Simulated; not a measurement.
Run report: ErSi, single-point calculation (part 3 of 3)

ErSi (Cmcm, 8 atoms in the cell); DFT with PBE, PAW plane waves, Ueff = 5.47 eV on Er f; cutoff 420 eV, 5×2×6 k-mesh, Fermi–Dirac smearing of 0.0133 eV, collinear spins. The structure derives from an entry of the Crystallography Open Database. The run did not end well.

Geometry of the input (Å; fractional positions):
```
4.2539  0.0000  0.0000
0.0000  10.5079  0.0000
0.0000  0.0000  -3.8377
Er 0.0000  0.1401  0.7500
Er 0.5000  0.6401  0.7500
Er 0.0000  0.8599  0.2500
Er 0.5000  0.3599  0.2500
Si 0.0000  0.4326  0.7500
Si 0.5000  0.9326  0.7500
Si 0.0000  0.5674  0.2500
Si 0.5000  0.0674  0.2500
```

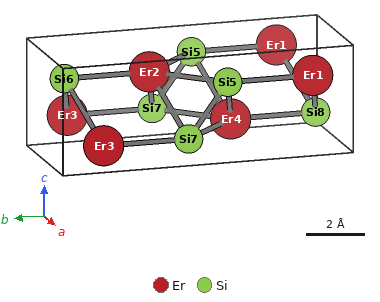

*The input geometry (ball-and-stick view of the cell of the calculation, seen slightly off an axis; atoms are numbered from 1 in the order of the input).*

Log, continued
```
SCF iter  55: F=—  HF=-50895.151182 eV  |F-HF|=—  |Δ(HF+E_count)|=   1.14e-4  Δρ=1.09e-5 (↑2.72e-6 ↓1.09e-5)  dr2=1.41e-7  dr2_m=3.47e-8  M=12.881 μB ∫|m|=12.957 μB  β_m=0.94  ethr=1.39e-11  ⟨swp⟩=4.6  Hψ=14682  notcnv=0
SCF iter  56: F=—  HF=-50895.151238 eV  |F-HF|=—  |Δ(HF+E_count)|=   5.62e-5  Δρ=8.57e-6 (↑9.91e-7 ↓8.57e-6)  dr2=1.95e-8  dr2_m=2.65e-8  M=12.880 μB ∫|m|=12.957 μB  β_m=0.40  ethr=1.39e-11  ⟨swp⟩=9.3  Hψ=42052  notcnv=0
SCF iter  57: F=—  HF=-50895.151450 eV  |F-HF|=—  |Δ(HF+E_count)|=   2.12e-4  Δρ=9.98e-6 (↑1.05e-6 ↓9.98e-6)  dr2=4.67e-8  dr2_m=3.60e-8  M=12.878 μB ∫|m|=12.955 μB  β_m=0.41  ethr=1.39e-11  ⟨swp⟩=16.7  Hψ=50491  notcnv=0
SCF iter  58: F=—  HF=-50895.151733 eV  |F-HF|=—  |Δ(HF+E_count)|=   2.83e-4  Δρ=2.02e-5 (↑2.48e-6 ↓2.02e-5)  dr2=3.30e-7  dr2_m=1.62e-7  M=12.876 μB ∫|m|=12.954 μB  β_m=0.32  ethr=1.39e-11  ⟨swp⟩=17.1  Hψ=52006  notcnv=0  recentre
SCF iter  59: F=—  HF=-50895.151690 eV  |F-HF|=—  |Δ(HF+E_count)|=   4.25e-5  Δρ=1.05e-5 (↑2.95e-6 ↓1.05e-5)  dr2=3.81e-8  dr2_m=4.75e-8  M=12.875 μB ∫|m|=12.954 μB  β_m=1.00  ethr=1.39e-11  ⟨swp⟩=9.3  Hψ=42020  notcnv=0
SCF iter  60: F=—  HF=-50895.151447 eV  |F-HF|=—  |Δ(HF+E_count)|=   2.43e-4  Δρ=1.17e-5 (↑3.99e-6 ↓1.17e-5)  dr2=3.16e-7  dr2_m=3.57e-8  M=12.878 μB ∫|m|=12.955 μB  β_m=1.00  ethr=1.39e-11  ⟨swp⟩=17.0  Hψ=51979  notcnv=0
SCF iter  61: F=—  HF=-50895.151535 eV  |F-HF|=—  |Δ(HF+E_count)|=   8.82e-5  Δρ=1.25e-5 (↑3.05e-6 ↓1.25e-5)  dr2=1.28e-7  dr2_m=6.09e-8  M=12.876 μB ∫|m|=12.954 μB  β_m=1.00  ethr=1.39e-11  ⟨swp⟩=5.6  Hψ=14427  notcnv=0
SCF iter  62: F=—  HF=-50895.151523 eV  |F-HF|=—  |Δ(HF+E_count)|=   1.27e-5  Δρ=9.58e-6 (↑2.67e-6 ↓9.58e-6)  dr2=8.45e-8  dr2_m=3.10e-8  M=12.877 μB ∫|m|=12.955 μB  β_m=0.13  ethr=1.39e-11  ⟨swp⟩=9.4  Hψ=40819  notcnv=0
SCF iter  63: F=—  HF=-50895.151466 eV  |F-HF|=—  |Δ(HF+E_count)|=   5.68e-5  Δρ=1.57e-5 (↑4.16e-6 ↓1.57e-5)  dr2=1.58e-7  dr2_m=1.08e-7  M=12.877 μB ∫|m|=12.954 μB  β_m=1.00  ethr=1.39e-11  ⟨swp⟩=13.9  Hψ=45067  notcnv=0
SCF iter  64: F=—  HF=-50895.151498 eV  |F-HF|=—  |Δ(HF+E_count)|=   3.21e-5  Δρ=8.90e-6 (↑1.36e-6 ↓8.90e-6)  dr2=4.62e-8  dr2_m=2.69e-8  M=12.877 μB ∫|m|=12.955 μB  β_m=0.31  ethr=1.39e-11  ⟨swp⟩=9.2  Hψ=41258  notcnv=0
SCF iter  65: F=—  HF=-50895.151596 eV  |F-HF|=—  |Δ(HF+E_count)|=   9.77e-5  Δρ=8.84e-6 (↑2.19e-6 ↓8.84e-6)  dr2=3.23e-8  dr2_m=2.83e-8  M=12.876 μB ∫|m|=12.954 μB  β_m=0.11  ethr=1.39e-11  ⟨swp⟩=15.1  Hψ=47418  notcnv=0
SCF iter  66: F=—  HF=-50895.151439 eV  |F-HF|=—  |Δ(HF+E_count)|=   1.57e-4  Δρ=8.50e-6 (↑7.46e-7 ↓8.50e-6)  dr2=1.65e-8  dr2_m=2.58e-8  M=12.878 μB ∫|m|=12.955 μB  β_m=0.04  ethr=1.39e-11  ⟨swp⟩=15.8  Hψ=48929  notcnv=0
SCF iter  67: F=—  HF=-50895.151257 eV  |F-HF|=—  |Δ(HF+E_count)|=   1.82e-4  Δρ=9.61e-6 (↑8.40e-7 ↓9.61e-6)  dr2=3.83e-8  dr2_m=3.29e-8  M=12.880 μB ∫|m|=12.957 μB  β_m=1.00  ethr=1.39e-11  ⟨swp⟩=16.3  Hψ=49637  notcnv=0
SCF iter  68: F=—  HF=-50895.151504 eV  |F-HF|=—  |Δ(HF+E_count)|=   2.47e-4  Δρ=9.08e-6 (↑7.59e-7 ↓9.08e-6)  dr2=2.12e-8  dr2_m=3.02e-8  M=12.877 μB ∫|m|=12.955 μB  β_m=1.00  ethr=1.39e-11  ⟨swp⟩=16.8  Hψ=50817  notcnv=0
SCF iter  69: F=—  HF=-50895.151656 eV  |F-HF|=—  |Δ(HF+E_count)|=   1.52e-4  Δρ=1.03e-5 (↑1.09e-6 ↓1.03e-5)  dr2=4.19e-8  dr2_m=4.03e-8  M=12.876 μB ∫|m|=12.954 μB  β_m=1.00  ethr=1.39e-11  ⟨swp⟩=16.1  Hψ=49102  notcnv=0
SCF iter  70: F=—  HF=-50895.151929 eV  |F-HF|=—  |Δ(HF+E_count)|=   2.73e-4  Δρ=1.85e-5 (↑2.65e-6 ↓1.85e-5)  dr2=2.72e-7  dr2_m=1.34e-7  M=12.873 μB ∫|m|=12.953 μB  β_m=0.32  ethr=1.39e-11  ⟨swp⟩=17.0  Hψ=51944  notcnv=0
SCF iter  71: F=—  HF=-50895.152155 eV  |F-HF|=—  |Δ(HF+E_count)|=   2.26e-4  Δρ=1.63e-5 (↑3.18e-6 ↓1.63e-5)  dr2=1.83e-7  dr2_m=1.02e-7  M=12.871 μB ∫|m|=12.951 μB  ethr=1.39e-11  ⟨swp⟩=3.9  Hψ=25646  notcnv=0
Mixer restart at iter 71: flushing history
iteration 71: the SCF's residuals had fallen too slowly under its mixing. It goes on by minimising its free energy, and can end on another state than longer mixing would; under `scf.algorithm: density_mixing` no SCF does so, but by `scf.convergence.dm_fallback`
SCF iter  72: F=—  HF=-50895.155757 eV  |F-HF|=—  |Δ(HF+E_count)|=   3.60e-3  Δρ=8.79e-5 (↑6.76e-5 ↓8.79e-5)  dr2=1.42e-5  dr2_m=6.31e-6  M=12.846 μB ∫|m|=12.936 μB  ethr=1.39e-11  ⟨swp⟩=10.7  Hψ=53616  notcnv=0
SCF iter  73: F=—  HF=-50895.157468 eV  |F-HF|=—  |Δ(HF+E_count)|=   1.71e-3  Δρ=1.19e-4 (↑7.64e-5 ↓1.19e-4)  dr2=1.40e-4  dr2_m=3.63e-6  M=12.832 μB ∫|m|=12.927 μB  ethr=1.39e-11  ⟨swp⟩=8.2  Hψ=35675  notcnv=0
SCF iter  74: F=—  HF=-50895.157875 eV  |F-HF|=—  |Δ(HF+E_count)|=   4.07e-4  Δρ=9.17e-5 (↑6.04e-5 ↓9.17e-5)  dr2=8.67e-5  dr2_m=1.38e-6  M=12.831 μB ∫|m|=12.926 μB  ethr=1.39e-11  ⟨swp⟩=6.4  Hψ=33267  notcnv=0
SCF iter  75: F=—  HF=-50895.158235 eV  |F-HF|=—  |Δ(HF+E_count)|=   3.61e-4  Δρ=8.39e-5 (↑5.60e-5 ↓8.39e-5)  dr2=6.47e-5  dr2_m=1.00e-6  M=12.829 μB ∫|m|=12.925 μB  ethr=1.39e-11  ⟨swp⟩=5.2  Hψ=32454  notcnv=0
```

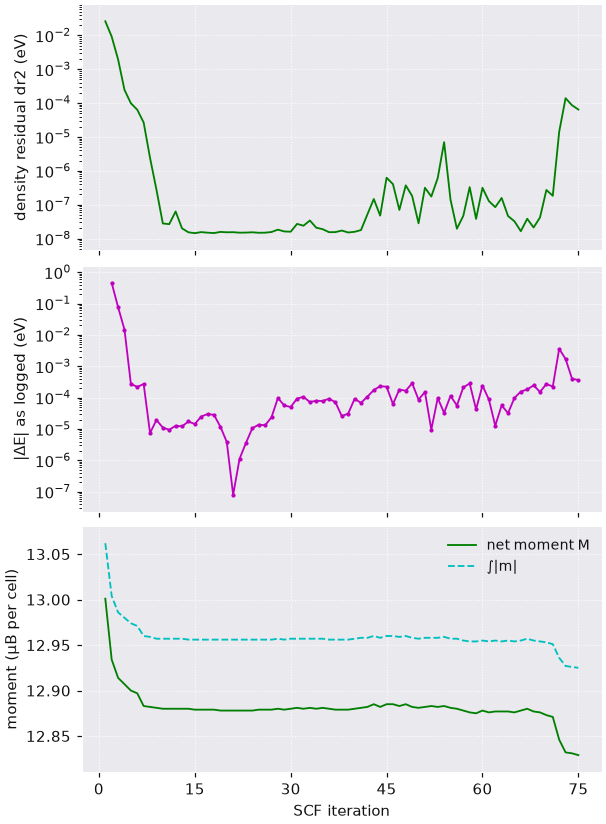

*Convergence of the self-consistent field: density residual dr2, size of the energy change and magnetic moment against the SCF iteration.*

The run ended after 75 iterations. The net moment goes from 13.0 to 12.8 μB per cell.

What the run reported

| quantity | value |
| --- | --- |
| outcome | stopped at the time limit |
| space group (tolerance 0.01 Å) | Cmcm (63) |
| hardware | 1 thread of an x86-64 CPU, shared host |
| wall time | 24 min |
| peak memory | 2 GiB |

Diagnosis

The run was cut off by its time limit, so the output is incomplete.
